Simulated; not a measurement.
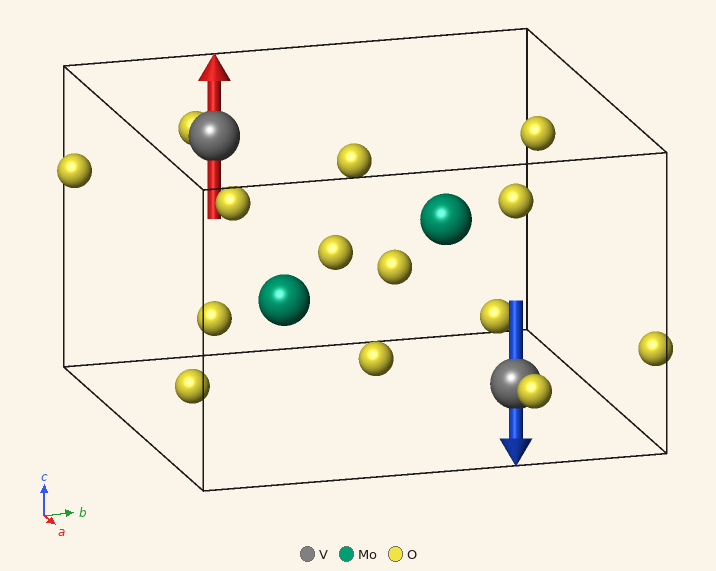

A spheres-only rendering, viewed slightly off an axis. The parallelepiped is the simulation cell. Arrows are the site magnetic moments above 0.25 μB (those induced on non-metal atoms are left out); longer means larger, and red and blue are up and down (without spin-orbit coupling the axis itself is arbitrary).

This is the lowest state found for VMoO₅. Level of theory: DFT, PAW plane waves, PBE+U. Settings were E_cut = 420 eV, 3×3×4 k-mesh, Fermi-Dirac smearing of 0.1 eV, U_eff = 3.76 eV on Mo d, U_eff = 1.30 eV on V d, collinear spins.

Q: How are the moments ordered?

A: Antiferromagnetic (within this cell). Site moments: 1 V +0.7 μB and 1 V −0.7 μB. The net spin moment of the whole cell is 0.0 μB.

Note that this is a structure as deposited in the Crystallography Open Database, scaled to 104.2 % of the listed volume, and that it hasn't been relaxed. It went into a calculation with the program.

At this level of theory the cell isn't at rest (stretched, at -6 GPa and force components up to 3.0 eV/Å), so its distances can differ from those at equilibrium, the more so the softer the solid, and its magnetic state may change on relaxation.

Time and hardware: the run behind this (14 atoms in its input) took 5.2 min of wall time on 2 threads (processor not recorded). The program was a development build.
